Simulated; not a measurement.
The structure in question:

```
CELL_PARAMETERS angstrom
3.01781 0.00000 0.00000
-1.50890 2.61350 0.00000
0.00000 0.00000 28.48987
ATOMIC_POSITIONS crystal
N 0.00000 0.00000 0.26325
W 0.66667 0.33333 0.29975
N 0.33333 0.66667 0.33624
N 0.66667 0.33333 0.46351
W 0.33333 0.66667 0.50000
N 0.00000 0.00000 0.53649
N 0.33333 0.66667 0.66376
W 0.00000 0.00000 0.70025
N 0.66667 0.33333 0.73675
```

Question: What crystal do these data define?

Answer: The material is WN2. It has 9 atoms to the cell (3 W, 6 N). The polyhedra are WN6 octahedra; they share edges. Each N has three W in a trigonal pyramidal arrangement at 2.03 Å. The neighbours of W are six N in a distorted octahedral arrangement at 2.03 Å. Not all metal-metal contacts are counted. The bonds build WN2 layers parallel to (001).

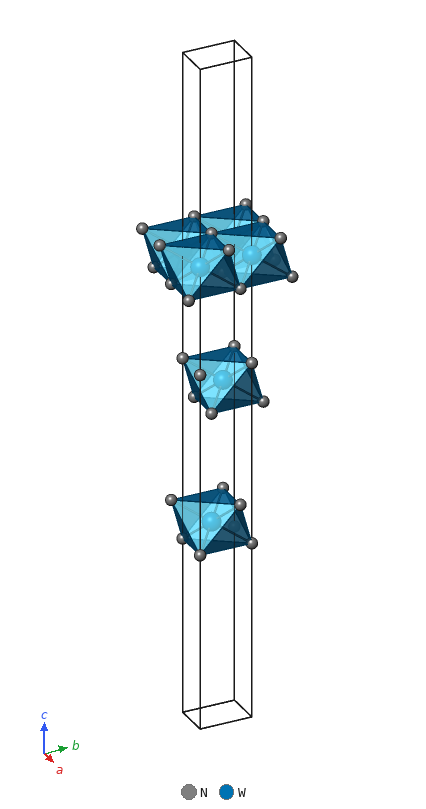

Structure drawing (polyhedral), viewed slightly off an axis. The simulation cell is outlined; an atom on or near a face, edge or corner is repeated at each equivalent position. Some neighbours outside the box are added. Colours: tungsten blue, nitrogen grey.

Its origin is a structure as deposited in the Crystallography Open Database, from which, or from its relaxed cell, a slab was cut. The atoms were relaxed in a fixed cell with the program, DFT PBE, scalar-relativistic, plane waves, PAW.

The PBE relaxation behind this (9 atoms in its input) took 19 s (wall time) on one thread of Intel Xeon 6975P-C (Granite Rapids), with a peak memory of 0.53 GiB. Launch command: `dft run input.yaml --threads 1 --pin off --max-ram 2560MiB --backend cpu --events-out ev --progress --plain --runs-dir out`. The host was shared, and the program was a development build.
